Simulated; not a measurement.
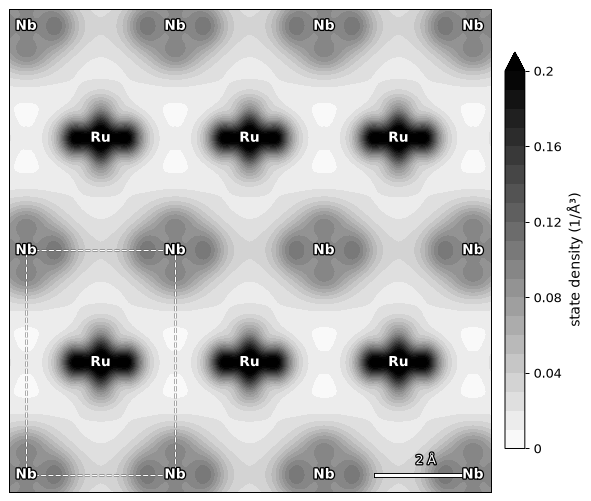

Figure. NbRu. Density of the Kohn–Sham states from −0.25 to +0.25 eV about the Fermi level (the states at the Fermi level), scaled to one electron a cell: a map on the (101̄) plane of the conventional cell.

Space group P4/mmm; the calculation finds a residual pressure of about 5 GPa at this fixed cell.

Level of theory: DFT PBEsol, scalar-relativistic, plane waves, PAW.

The plotted fields are those of the smooth pseudo-waves, so they aren't physical inside the PAW spheres.

```yaml
crystal:
  lattice:
    - [3.00000, 0.00000, 0.00000]
    - [0.00000, 3.00000, 0.00000]
    - [0.00000, 0.00000, 3.38000]
  atoms:
    - { symbol: Nb, position: [0.00000, 0.00000, 0.00000] }
    - { symbol: Ru, position: [0.50000, 0.50000, 0.50000] }
```

> Describe these states.

Projected on a minimal set of atomic orbitals (Löwdin), they are Nb 4d (55 %) and Ru 4d (40 %). In space (atomic cells sized by Bader volumes) the density divides as Ru about 55 % and Nb about 45 %.

Cost of the run: 11 s on 1 thread of Arm Neoverse N1, with other jobs on the host, peak memory 0.39 GiB.
